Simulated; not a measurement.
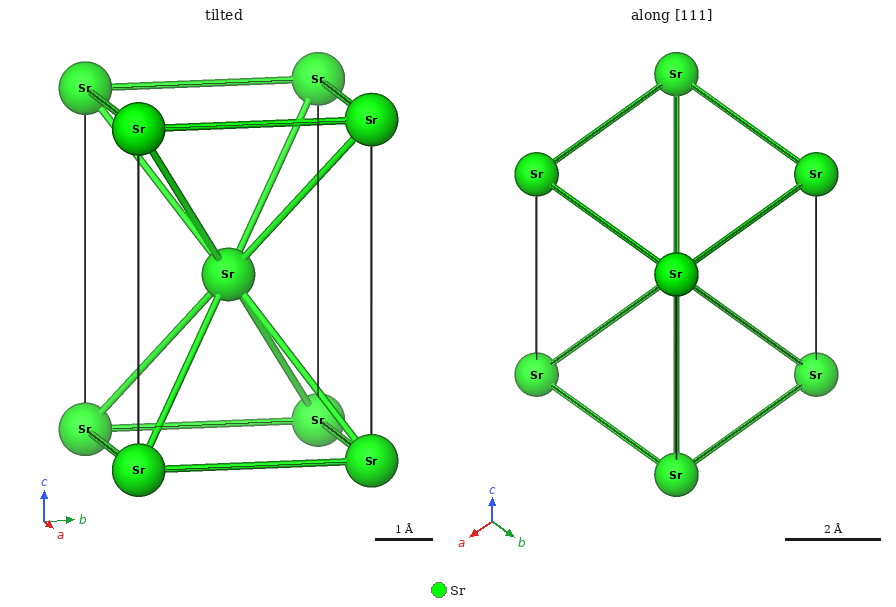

Crystal structure, ball-and-stick style, seen slightly off an axis and along [111]. The wireframe shows the conventional unit cell. Cell: a = 4.195 Å, b = 4.195 Å, c = 6.085 Å, α = 90.00°, β = 90.00°, γ = 90.00°.

What can be read from this drawing?

The element is strontium. Symmetry: I4/mmm (No. 139), body-centred tetragonal lattice. The cell holds two atoms. Sr is surrounded by twelve Sr in a cuboctahedral arrangement at about 4.2 Å. The bonds build a three-dimensional framework.

It goes back to a structure as deposited in the Crystallography Open Database. The cell was then strained or its atoms displaced on purpose. An electronic-structure calculation with the program was run on it.

Time and hardware: the PBEsol single point behind this needed 2.7 s (wall time) on one thread (processor not recorded). The program was a development build.
